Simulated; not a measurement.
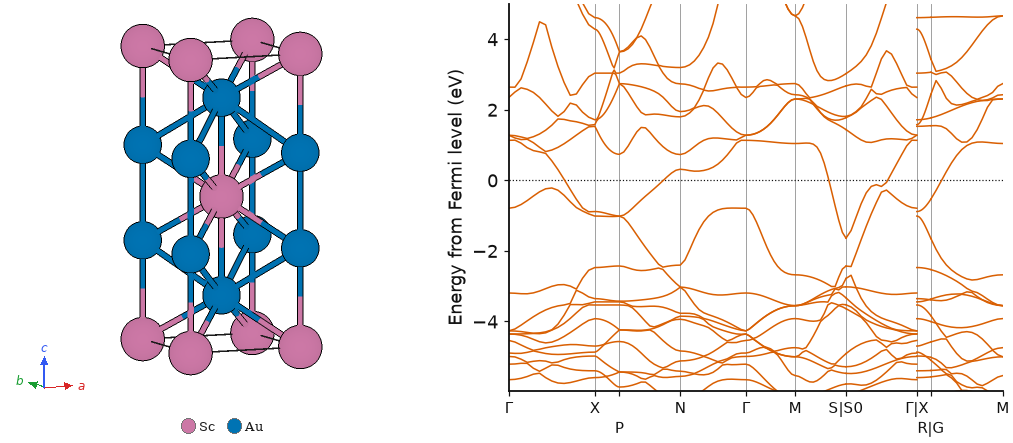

Describe the figure.

Band structure of ScAu2, space group I4/mmm, 3 atoms in the cell, beside the structure. Computed with an electronic-structure code: DFT PBE, scalar-relativistic, plane waves, PAW, no spin polarisation, 16×16×16 k mesh, Gaussian smearing of 0.1 eV. Energies are counted from the Fermi level.

A metal: 1 band crosses the Fermi level along this path. Bands cross the Fermi level on Γ–X, P–N, M–S, S0–Γ and G–M, and not on X–P, N–Γ, Γ–M and X–R. At Γ the nearest levels lie 0.79 eV below and 1.13 eV above the Fermi level.

Spin-orbit coupling is left out, which matters for Au.

Timing: the PBE single point behind this (3 atoms in its input) took 96 s of wall time on one thread of Intel Xeon Platinum 8375C (Ice Lake). The host was shared with other jobs. The program was a development build.
